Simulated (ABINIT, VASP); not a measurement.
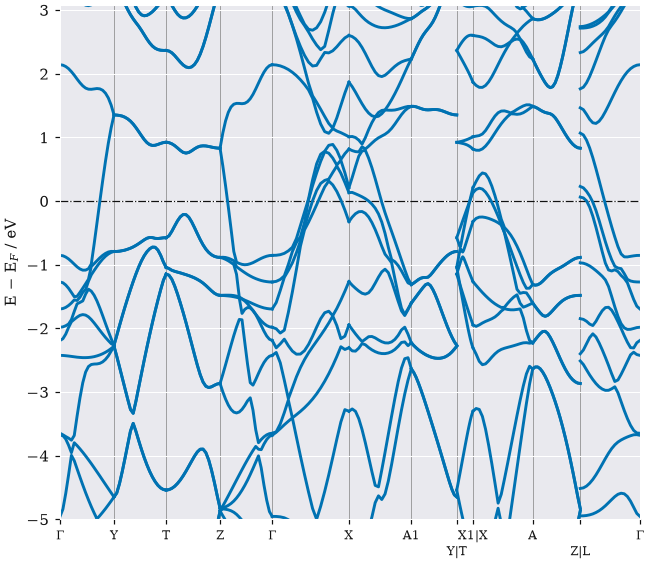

Band structure. Energies are counted from the Fermi level.

Which of these calculations gave it?
A. bcc Ti, space group Im-3m, 1 atom in the primitive cell (cubic a = 3.282 Å); AM05
B. rocksalt KI, space group Fm-3m, 2 atoms in the primitive cell (cubic a = 7.016 Å); PBE
C. TiSi₂, space group Fddd, 6 atoms in the primitive cell (a = 5.93 Å, b = 4.89 Å, c = 4.76 Å, α = 75.79°, β = 53.07°, γ = 51.14°); PBE

C. A metal: 4 bands cross the Fermi level along this path. Bands cross the Fermi level on Γ–Y, Z–Γ, Γ–X, X–A1, T–X1, X–A and L–Γ, and not on Y–T, T–Z, A1–Y and A–Z. At Γ the nearest levels lie 0.85 eV below and 2.14 eV above the Fermi level.

Level of theory: PBE, VASP PAW PBE potentials, release 64 (Ti_pv, Si), no spin polarisation, no spin-orbit coupling, 5×5×5 k mesh, 600 eV cutoff, Fermi-Dirac smearing of 0.05 eV; code VASP 6.6.1.

The k mesh is thin for a metal, so its Fermi level is uncertain by some hundredths of an eV. The cell is a database's computed one. In reduced coordinates of the cell that was run, Y is (0.5, 0, 0.5), T is (1, 0.5, 0.5), Z is (0.5, 0.5, 0), X is (0, 0.413, 0.413), A1 is (0.5, 0.244, 0.744), X1 is (1, 0.587, 0.587), A is (0.5, 0.756, 0.256) and L is (0.5, 0.5, 0.5).

Wall times: AM05 band structure in ABINIT, 16 s on one thread. They ran on various AMD EPYC and Arm Neoverse processors. The hosts were shared with other jobs.
